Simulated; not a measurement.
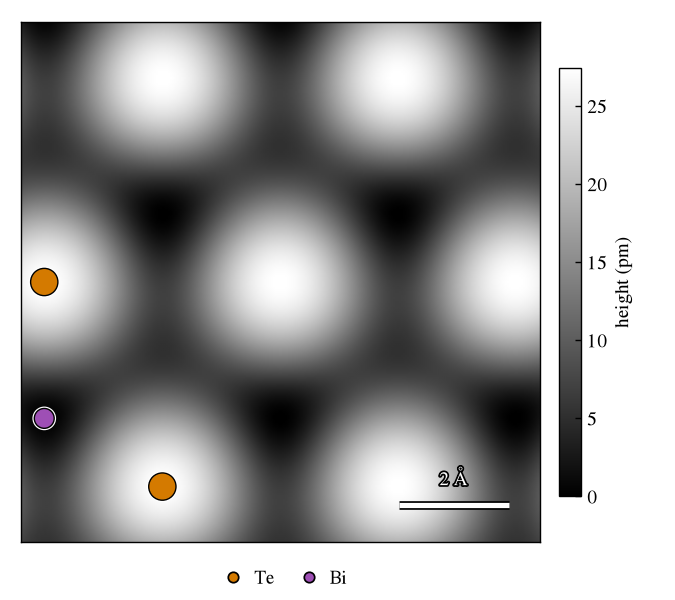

Constant-current image at a set point of 6.3 × 10⁻⁷ e/Å³ of monolayer BiTeBr, sample bias −1.45 V. The atoms seen from above are drawn over one corner (deeper ones smaller).

Tersoff–Hamann simulation (s-wave tip); biases are sample biases. Zero bias is put in the middle of the gap by convention. Bias windows are sharp sums over the levels of the k mesh.

The calculation used DFT PBE+D3(BJ), scalar-relativistic, plane waves, PAW. Cutoff 420 eV, 24 × 24 k-points, Gaussian smearing 0.05 eV, dipole correction. No spin polarisation. Spin–orbit coupling is left out; with Bi and Te it can shift levels and gaps. The run couldn't confirm all of its levels under its output density. The run warns that the functional's potential is rough in the thin density of the vacuum, where the tip is; weak contrasts and barriers may feel it.

Input file:

```yaml
crystal:
  lattice:
    - [4.2756249042, 2.9e-09, 0.0]
    - [-2.1378124546, 3.7027997826, 0.0]
    - [0.0, 0.0, 23.602016341]
  atoms:
    - { symbol: Br, position: [0.6666666667, 0.3333333333, 0.423692614] }
    - { symbol: Bi, position: [0.0, 0.0, 0.5012977388] }
    - { symbol: Te, position: [0.3333333333, 0.6666666667, 0.576307386] }
basis:
  ecutwfc: 420.0
  fft_grid_basis: typed
kpoints:
  mp_grid: { grid: [24, 24, 1] }
hamiltonian:
  xc: pbe
  dispersion: d3bj
  pseudopotentials: { kind: paw }
scf:
  occupations: { method: gaussian, width: 0.05 }
output:
  forces: true
  eigenvalues: true
  band_densities:
    - { e_range: [-2.85, -2.05] }
    - { e_range: [-2.05, -1.45] }
    - { e_range: [-1.45, -1.1] }
    - { e_range: [-1.1, 0.0] }
    - { e_range: [0.0, 1.1] }
    - { e_range: [1.1, 1.45] }
    - { e_range: [1.45, 2.05] }
    - { e_range: [2.05, 2.65] }
  band_residual_tolerance: 1.0e-05
  write_potential: true
  elf: true
  write_density: true
  volumetric_format: npy
efield:
  axis: 3
  dipole_correction: true
  ramp_width: 0.04
checkpoint:
  read: start.run
  write: ck
  compress: false
  write_wavefunctions: false
  write_every: 100000
```

Run with:

```sh
dft run input.yaml --threads 1 --pin off --max-ram 2211MiB --backend cpu --events-out ev --progress --plain --runs-dir out
```

Run time of this step alone (it restarts from the relaxed density): 100 s on 1 thread of Arm Neoverse V2, with other jobs on the host, peak memory 0.81 GiB.

**What lies under the maxima and minima of this image?**

The brightest spots lie over the top Te atoms; the darkest points are over the sites above the Bi atoms 1.8 Å below the top plane. The corrugation is 27 pm at a mean tip height of 5.0 Å.
